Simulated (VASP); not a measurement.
## A series of single points on Hf2S

System: Hf2S (6 atoms in the cell).
Method: Kohn-Sham DFT of a periodic cell, PBEsol, VASP PAW PBE potentials, recommended, no spin polarisation (VASP 6.6.1).

The 7 runs differ only in the geometry, by an even scaling of the cell at fixed fractional positions. The structure derives from a Materials Project entry.

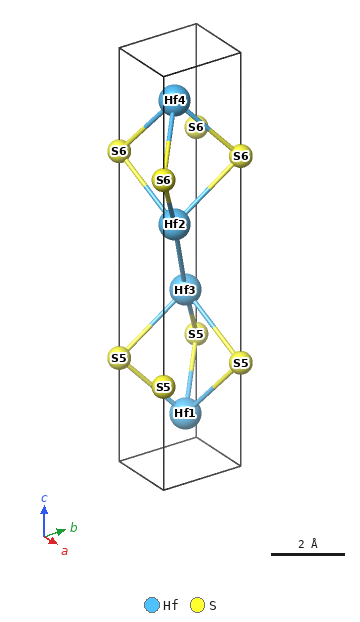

Figure 1. The structure of run 4 (ball-and-stick view of the cell of the calculation, seen slightly off an axis; atoms are numbered from 1 in the order of the input). An atom can appear more than once, as a periodic image.

## INCAR of run 4
```
SYSTEM = Hf2S
ALGO = Normal ; EDIFF = 1E-7
ENCUT = 520 ; GGA = PS
ISIF = 2 ; ISMEAR = -1
KPAR = 2 ; LASPH = .True.
LCHARG = .True. ; LREAL = .False.
LVHAR = .True. ; LWAVE = .False.
NBANDS = 35 ; NELM = 100
PREC = Accurate ; SIGMA = 0.05
```

## KPOINTS of run 4
```
k-points
0
Gamma
  9 9 3
  0 0 0
```

## POSCAR of run 4
```
Hf2S
1.0
    3.3742737662      0.0000000000      0.0000000000
   -1.6871368831      2.9222068008      0.0000000000
    0.0000000000      0.0000000000     11.7174070300
Hf S
4 2
Direct
    0.3333333333      0.6666666667      0.1001883600
    0.6666666667      0.3333333333      0.6001883600
    0.3333333333      0.6666666667      0.3998116400
    0.6666666667      0.3333333333      0.8998116400
    0.0000000000      0.0000000000      0.2500000000
    0.0000000000      0.0000000000      0.7500000000
```

Command:
```bash
cat potpaw_PBE.64/Hf_pv/POTCAR potpaw_PBE.64/S/POTCAR > POTCAR
mpirun -np 2 vasp_std > vasp.out
```

Run 5 has the same physical settings and fractional positions; its lattice vectors (Å) are:
```
   3.396621    0.000000    0.000000
  -1.698310    2.941560    0.000000
   0.000000    0.000000   11.795008
```

## Results, with one run withheld

```csv
run,volume per atom (Å³),"free energy per atom, from the lowest run given (meV)",pressure (GPa)
1,18.101,13.06,6.05
2,18.486,2.61,2.62
3,18.871,0.00,−0.48
4,19.256,4.46,−3.27
5,19.641,?,?
6,20.026,31.87,−8.04
7,20.412,53.61,−10.08
```

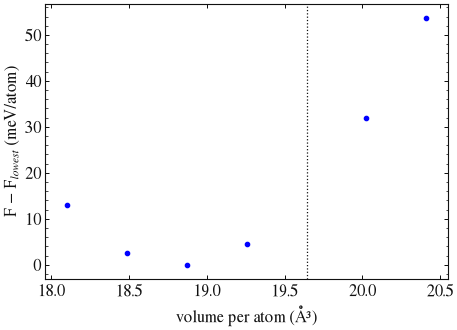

Figure 2. Free energy per atom of the runs given; the dotted line marks run 5.

Estimate the energy of run 5 from the others.

A cubic polynomial in V^(−2/3) (the Birch–Murnaghan form), fitted to the 6 runs given, misses them by at most 0.01 meV per atom. With x = V^(−2/3) − 0.13964 Å⁻², it reads F = 2.8001 − 3329.3 x + 9.6124e+05 x² + 6.919e+05 x³ (meV per atom). At run 5 it gives 15.31 meV per atom, and the run itself gives 15.30. The slope of the fit gives a pressure −dF/dV of −5.74 GPa there, and the run prints −5.78 GPa. The fit has its minimum at 18.814 Å³ per atom, where V d²F/dV² gives 146 GPa. Cell shape and fractional positions are held, so this is the stiffness under even scaling; the relaxed bulk modulus wasn't computed.

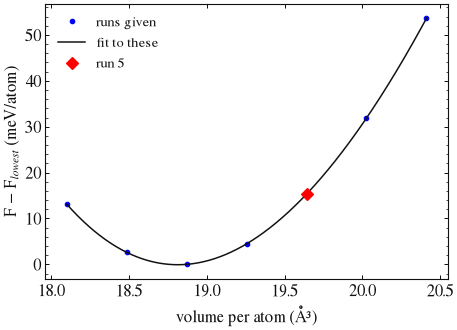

Figure 3. The fit and the withheld run.

## OSZICAR and lines of OUTCAR (run 5)
```
N       E                     dE             d eps       ncg     rms          rms(c)
DAV:   1     0.235808033487E+03    0.23581E+03   -0.27844E+04  1696   0.141E+03
DAV:   2    -0.420035975443E+02   -0.27781E+03   -0.26759E+03  1984   0.340E+02
DAV:   3    -0.594223425789E+02   -0.17419E+02   -0.17082E+02  2229   0.562E+01
DAV:   4    -0.597565812788E+02   -0.33424E+00   -0.33292E+00  2120   0.868E+00
DAV:   5    -0.597623268305E+02   -0.57456E-02   -0.57392E-02  2160   0.108E+00    0.965E+01
DAV:   6    -0.578515518377E+02    0.19108E+01   -0.29470E+00  1916   0.736E+00    0.577E+01
DAV:   7    -0.574286055421E+02    0.42295E+00   -0.31751E+00  1918   0.754E+00    0.528E+00
DAV:   8    -0.573670790100E+02    0.61527E-01   -0.43025E-01  1937   0.278E+00    0.144E+00
DAV:   9    -0.573662243814E+02    0.85463E-03   -0.18268E-02  2194   0.636E-01    0.713E-01
DAV:  10    -0.573658584258E+02    0.36596E-03   -0.25826E-03  1961   0.228E-01    0.267E-01
DAV:  11    -0.573658608028E+02   -0.23770E-05   -0.19411E-04  2232   0.601E-02    0.932E-02
DAV:  12    -0.573658545530E+02    0.62498E-05   -0.17101E-05  2074   0.195E-02    0.185E-02
DAV:  13    -0.573658552016E+02   -0.64866E-06   -0.21964E-06  2208   0.654E-03    0.814E-03
DAV:  14    -0.573658552430E+02   -0.41378E-07   -0.40955E-07  1837   0.280E-03
   1 F= -.57365855E+02 E0= -.57353939E+02  d E =-.238326E-01
[... from OUTCAR:]
  free energy    TOTEN  =       -57.36585524 eV
  energy without entropy =      -57.34202269  energy(sigma->0) =      -57.35393897
 E-fermi :   6.1884     XC(G=0): -11.4164     alpha+bet :-12.5304
  free  energy   TOTEN  =       -57.3658552430 eV
  energy  without entropy=      -57.3420226894  energy(sigma->0) =      -57.35393897
```

Notes: Spin–orbit coupling is left out, which matters for Hf.

Wall-clock times with 6 atoms in the input: PBEsol single point, 36 s; PBEsol equation of state (5 runs), 35 to 39 s each. They ran on 2 MPI ranks of AMD EPYC 9R45 (Zen 5). The times give a sense of scale, and aren't a controlled comparison. The hosts were shared with other jobs.
